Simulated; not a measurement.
System: LiC, space group Immm, 4 atoms in the primitive cell, relaxed with r2SCAN; a = 4.03 Å, b = 4.03 Å, c = 4.03 Å, α = 126.78°, β = 106.53°, γ = 96.70°. Starting point: PBE, built-in PAW set, no spin polarisation, no spin-orbit coupling, 6×6×6 k mesh, 420 eV cutoff, fixed occupations. Many-body step: G0W0 with empty bands 139, screening cutoff 120 eV and frequency treatment contour deformation.

In PBE the smallest gap over these k points is 3.37 eV, with direct gaps of 3.62 eV at Γ, 3.71 eV at T and 4.02 eV at (0.17, 0.17, 0.33).

What does G0W0 give?

Over the k points that were corrected, the smallest gap goes from 3.37 eV in PBE ((0.17, 0.17, 0.33) to Γ) to 5.44 eV in G0W0 ((0.17, 0.17, 0.33) to T), a change of +2.07 eV (+62 %). Counted from the valence top, the lowest empty level moves by +2.19 eV at Γ, +1.89 eV at T and +2.01 eV at (0.17, 0.17, 0.33); over the 36 points that were corrected the shifts run from +1.89 to +2.45 eV: a spread of 0.56 eV on a mean of 2.20 eV, so one scissor shift doesn't describe this level. The top filled level also moves against the valence top, by −0.13 eV at R. The quasiparticle weight (renormalisation factor) lies between 0.74 and 0.80 for the top filled and first empty levels.

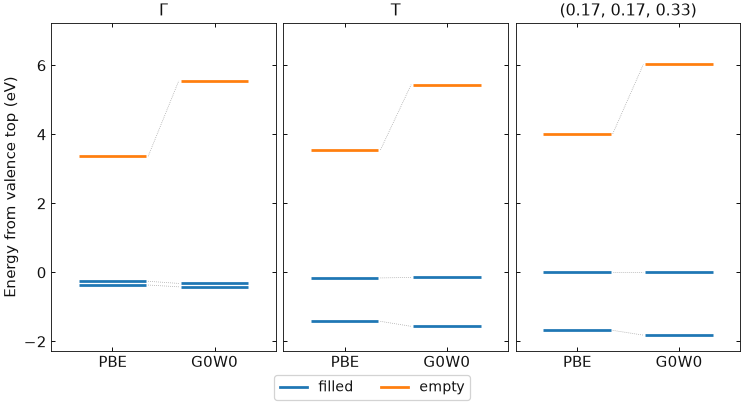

Levels at Γ, T and (0.17, 0.17, 0.33) in PBE and in G0W0, each set counted from its own valence top. Only the states that were corrected are drawn, so degenerate partners can be missing. In reduced coordinates of the cell that was run, T is (0, 0, 0.5).

```csv
k point,PBE direct gap (eV),G0W0 direct gap (eV)
Γ,3.62,5.88
T,3.71,5.58
"(0.17, 0.17, 0.33)",4.02,6.03
```

The cell comes from a database of computed structures, and whether it is the stable form of this composition wasn't checked. Bands, cutoffs and mesh are finite, so these values aren't at the basis limit.

Timing: a run of the calculation behind this (4 atoms in its input) took 6.7 min of wall time on 2 threads of Arm Neoverse N1, with a peak memory of 0.49 GiB. Command: `dft run input.yaml --threads 2 --pin off --max-ram 2211MiB --backend cpu --events-out ev --progress --plain --runs-dir out`. The host was shared, and the program was a development build.
